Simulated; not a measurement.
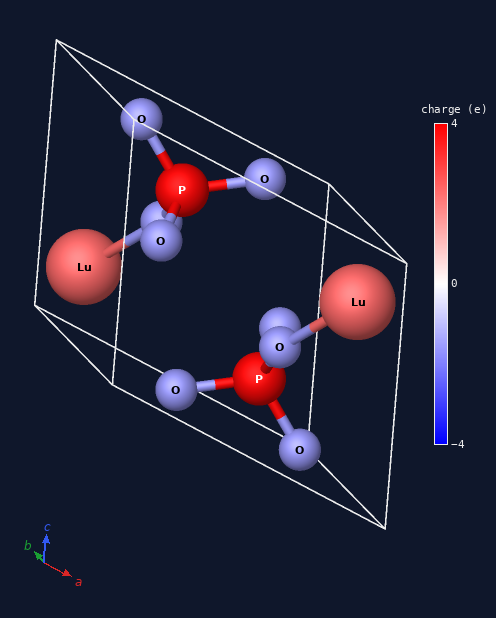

A ball-and-stick rendering, viewed slightly off an axis. The simulation cell is drawn as a box. The atoms of this LuPO4 cell are coloured by their Bader charge.

Theory: DFT, PAW plane waves, r2SCAN. Numerical settings: a basis cut at 500 eV, Brillouin-zone sampling on a 6×6×6 mesh, Gaussian smearing of 0.085 eV, no spin polarisation.

> Interpret the colouring.

Most positive: P; most negative: O. Charges: about Lu +2.3 e; P +3.9 e; O -1.6 e.

The picture shows a measured structure from the Crystallography Open Database, scaled to 104.1 % of the listed volume; the geometry isn't optimised. An electronic-structure calculation with the program was run on it.

At this level of theory the cell isn't at rest (stretched, at -8 GPa), so its distances can differ from those at equilibrium, the more so the softer the solid.

Run time: the run behind this (12 atoms in its input) took 2.6 min (wall time) on one thread (processor not recorded). Launch command: `dft run input.yaml --threads 1 --pin off --max-ram 2560MiB --backend cpu --events-out ev --progress --plain --runs-dir out`. The program was a development build.
